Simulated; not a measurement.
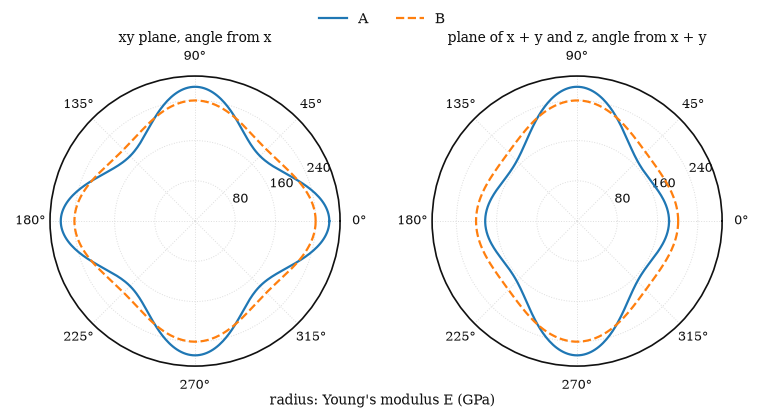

The figure compares two calculations of the directional Young's modulus. The first is for P, space group Pm-3m (No. 221).

Starting cell:
```xyz
1
Lattice="2.4206 0.0000 0.0000 0.0000 2.4206 0.0000 0.0000 0.0000 2.4206" Properties=species:S:1:pos:R:3 pbc="T T T"
P     0.0000    0.0000    0.0000
```

How it was computed, with an electronic-structure code: elastic stress-strain coefficients at zero temperature from small strains of the given cell, Voigt order xx yy zz yz xz xy, Cartesian axes of the cell vectors; plane waves with PAW datasets, Γ-centred k mesh. Level: r2SCAN with D3(BJ), no spin polarisation.

- wave cutoff: 500 eV
- k mesh: 20×20×20
- occupations: Fermi–Dirac
- smearing width: 0.15 eV
- ions: relaxed
- strain amplitude: 0.005

In the second, the level changes from r2SCAN with D3(BJ) to LDA with D3(BJ), and the cell is that level's own (13.44 against 14.18 Å³/atom). The second calculation uses wave cutoff 420.0 eV.

### Which of A and B is the second calculation, and what did the change do?

A. The bulk modulus rises from 124.8 to 137.6 GPa (+10 %), the shear modulus falls from 85.7 to 80.3 GPa (−6.3 %), the least Young's modulus over all directions falls from 190.6 to 165.3 GPa (−13 %) and the largest rises from 239.8 to 266.9 GPa (+11 %).

For r2SCAN with D3(BJ), limits of the calculation: dispersion damping borrowed; metal sensitive to the k mesh; structure snapped to symmetry.

For LDA with D3(BJ), limits of the calculation: dispersion damping borrowed; metal sensitive to the k mesh.

Wall times: LDA+D3(BJ) elastic-constant run, 45 s; r2SCAN+D3(BJ) elastic-constant run, 96 s. They ran on one thread of Intel Xeon Platinum 8488C (Sapphire Rapids). Launch command: `dft run input.yaml --threads 1 --pin off --max-ram 3072MiB --backend cpu --events-out ev --progress --plain --runs-dir out`. Each time covers all that its run computed. The hosts were shared, so the times are rough. The program was a development build.
